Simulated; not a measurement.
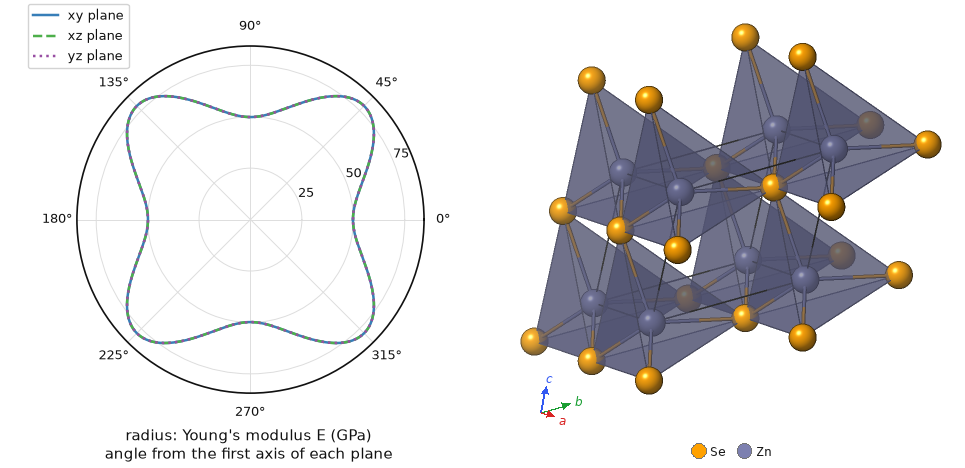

The figure shows the Young's modulus as a function of direction in the xy, xz and yz planes for ZnSe, space group F-43m (No. 216). The cell is drawn beside the plot.

The given structure:
```
CELL_PARAMETERS angstrom
0.00000 2.83380 2.83380
2.83380 0.00000 2.83380
2.83380 2.83380 0.00000
ATOMIC_POSITIONS crystal
Se 0.75000 0.75000 0.75000
Zn 0.00000 0.00000 0.00000
```

Computed with an electronic-structure code: plane-wave DFT, no spin polarisation; elastic constants in Voigt order on the axes of the given cell. Level: PBEsol.

k mesh 6×6×6; occupations fixed; potentials built-in PAW; wave cutoff 420 eV; density cutoff 1680 eV; program settings xc grid level 2, xc grid task forces.

**Between which limits does E lie over all directions?**

Over all directions E runs from 50 to 96 GPa, a ratio of 1.93.

**What is E along the Cartesian axes and along their diagonal?**

E is 50 GPa along x, y and z alike, and 96 GPa along the body diagonal x + y + z.

Timing: the PBEsol elastic-constant run behind this (2 atoms in its input) took 22 s of wall time on 2 threads of Intel Xeon at 2.7 GHz, with a peak memory of 0.41 GiB. The host was shared with other jobs. The program was a development build.
